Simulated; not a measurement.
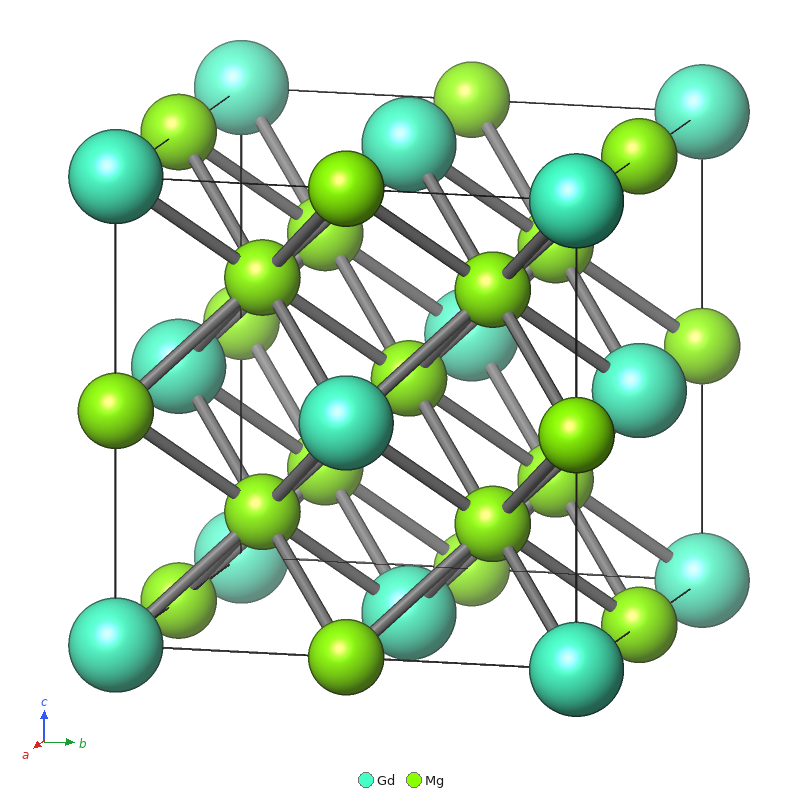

View slightly off an axis, drawn as a ball-and-stick model. The outline marks the conventional unit cell.

Cell dimensions are a = 7.31 Å, b = 7.31 Å, c = 7.31 Å, α = 90.00°, β = 90.00°, γ = 90.00°.

The composition is GdMg3.

Which of the Bravais lattices applies?

Face-centred cubic.

Space group?

Fm-3m (No. 225), with Gd on 4a, Mg on 4b and Mg on 8c.

To which structure type does it belong?

D0₃ (BiF₃ or Fe₃Al type).

Describe the connectivity.

The bonds build a three-dimensional framework.

The cell started as a structure as deposited in the Crystallography Open Database. Earlier steps of the study may have refined or changed the cell and positions. It went into a calculation with the program.

The run behind this (4 atoms in its input) took 2.1 s (wall time) on 2 threads of AMD EPYC 9R45 (Zen 5), with a peak memory of 0.5 GiB. The host was shared, so the time is rough. The program was a development build.
